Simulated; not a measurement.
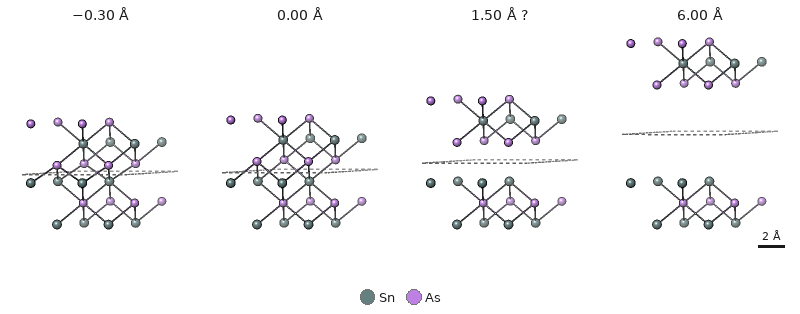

A scan of a crystal of SnAs (Fm-3m): the crystal is pulled apart rigidly along the normal of the (1 1 1) plane of the conventional cell, at a cut between a plane of Sn below and one of As above, 1.65 Å apart. One cut stands in each cell, which starts 9.9 Å high; nothing is relaxed, and the dashed outline marks the cut. The picture is a ball-and-stick view of the layers on both sides of the cut, seen from the side, nearly along the cut plane.

Method: DFT PBEsol, scalar-relativistic, plane waves, PAW. Set-up: plane-wave cutoff 420 eV; k-point mesh 17 × 17 × 6; occupations gaussian; smearing width 0.15 eV; no spin polarisation. Energies (free energies at the smearing named) are counted from the relaxed crystal.

```
opening (Å)  ΔE per area (J/m²)
      −0.30               0.217
       0.00               0.000
       0.25               0.107
       0.50               0.347
       1.00               0.871
       1.50                   ?
       2.00               1.486
       3.00               1.676
       6.00               1.736
```

**Estimate the missing energy from the other rows, and compare with the calculation.**

A straight line between the two neighbours gives 1.179 J/m². A cubic through the four nearest rows (0.50, 1.00, 2.00, 3.00) gives, with Lagrange weights, (−0.2000)(0.347) + (0.7500)(0.871) + (0.5000)(1.486) + (−0.0500)(1.676) = 1.243 J/m². The calculation gives 1.255 J/m², so the cubic is 0.012 J/m² too low and the straight line 0.076 J/m² too low, as the curve bends downwards here.

The whole profile:

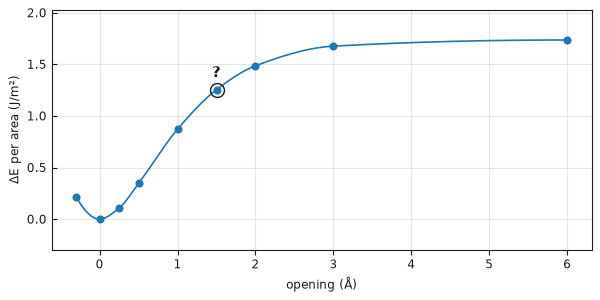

Time and hardware: 9 of the runs behind this (PBEsol single point; inputs of 6 atoms) took 47 to 76 s of wall time each (median 62 s), on 2 threads of Arm Neoverse V2. Launch command: `dft run input.yaml --threads 2 --pin off --max-ram 5120MiB --backend cpu --events-out ev --progress --plain --runs-dir out`. The hosts were shared with other jobs. The program was a development build.
